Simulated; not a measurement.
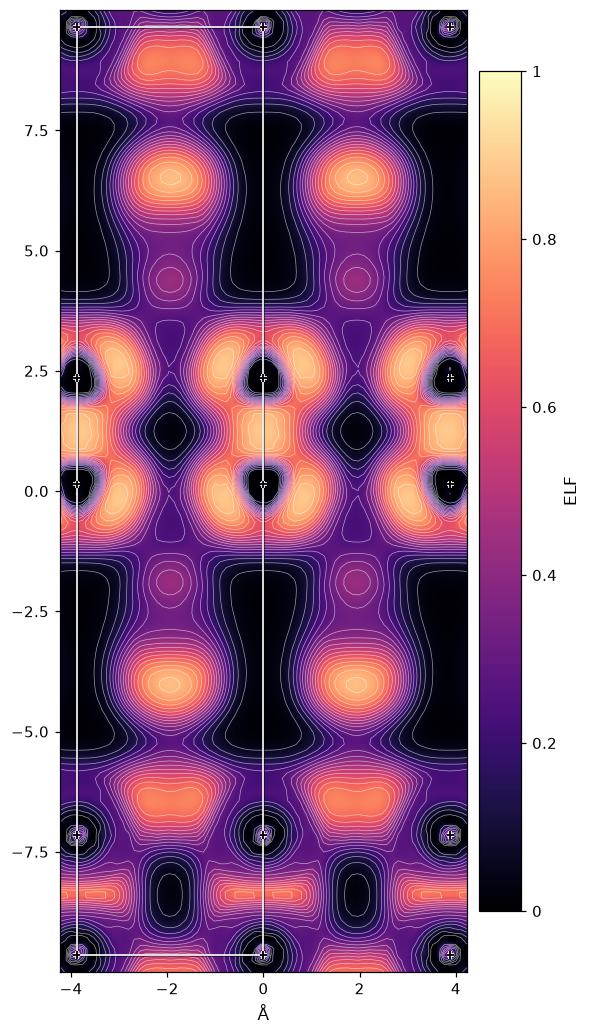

The electron localisation function on a plane through atoms (crosses mark nuclei in the plane).

Computed with DFT PBE, scalar-relativistic, plane waves, PAW.

Candidates:
A. HfS (slab), a = 3.45 Å, b = 5.89 Å, c = 25.20 Å, α = 90.00°, β = 90.00°, γ = 90.00°. 
B. Ni3Ge, a = 3.58 Å, b = 3.58 Å, c = 3.58 Å, α = 90.00°, β = 90.00°, γ = 90.00°. Space group Pm-3m; a cell that goes back to a database of computed crystals (as listed there, or changed since), not necessarily the ambient phase; computed without spin polarisation.
C. GaP, a = 3.89 Å, b = 3.89 Å, c = 19.29 Å, α = 90.00°, β = 90.00°, γ = 120.00°. Space group R-3m; a cell that goes back to a database of computed crystals (as listed there, or changed since), not necessarily the ambient phase.

Which system is this?

Answer. Candidate C: GaP on the (100) plane of the conventional cell, which holds Ga and P. P–P (2.21 Å): the ELF peaks at about 0.90 between the atoms; a covalent bond. Ga–Ga (2.49 Å): the ELF peaks at about 0.70 between the atoms.

Wall times: PBE single point (4 atoms), 16 s on one thread of Intel Xeon Platinum 8488C (Sapphire Rapids); PBE cell relaxation (4 atoms), 36 s on one thread of Arm Neoverse V1; PBE relaxation (14 atoms), 8.4 min on one thread of Intel Xeon 6975P-C (Granite Rapids). Each time covers all that its run computed. The hosts were shared, and the program was a development build.
